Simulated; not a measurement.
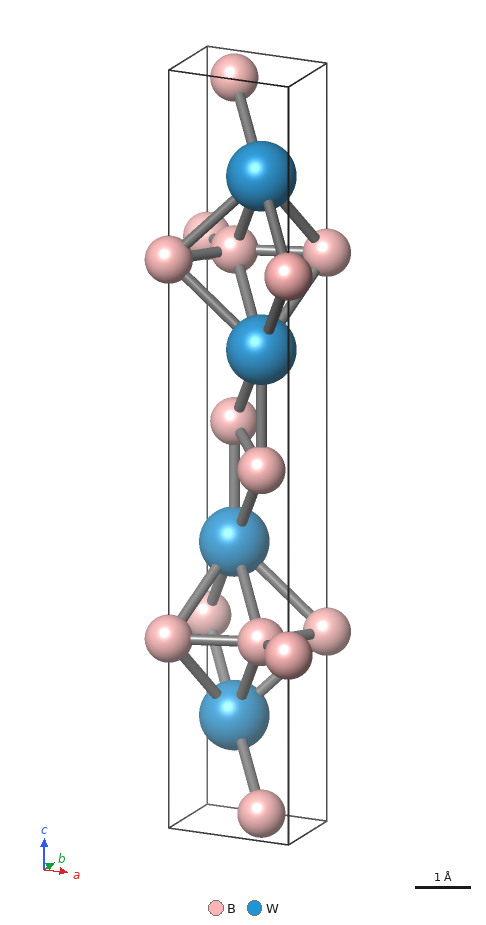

A ball-and-stick rendering, viewed slightly off an axis. The conventional unit cell is drawn as a box.

> What is the formula unit?

B₂W. The cell holds 8 B, 4 W, counting shared atoms by their share.

> Lattice type?

Primitive hexagonal.

> Which space group does it belong to?

P6_3/mmc (No. 194), with B on 4f, B on 2d, B on 2b and W on 4f.

Provenance: a structure as deposited in the Crystallography Open Database. It is drawn as it came out of a relaxation with DFT PBEsol, scalar-relativistic, plane waves, PAW.

Time and hardware: the PBEsol cell relaxation behind this (12 atoms in its input) took 34 s of wall time on 4 threads of Arm Neoverse V1, with a peak memory of 0.63 GiB. The host was shared with other jobs. The program was a development build.
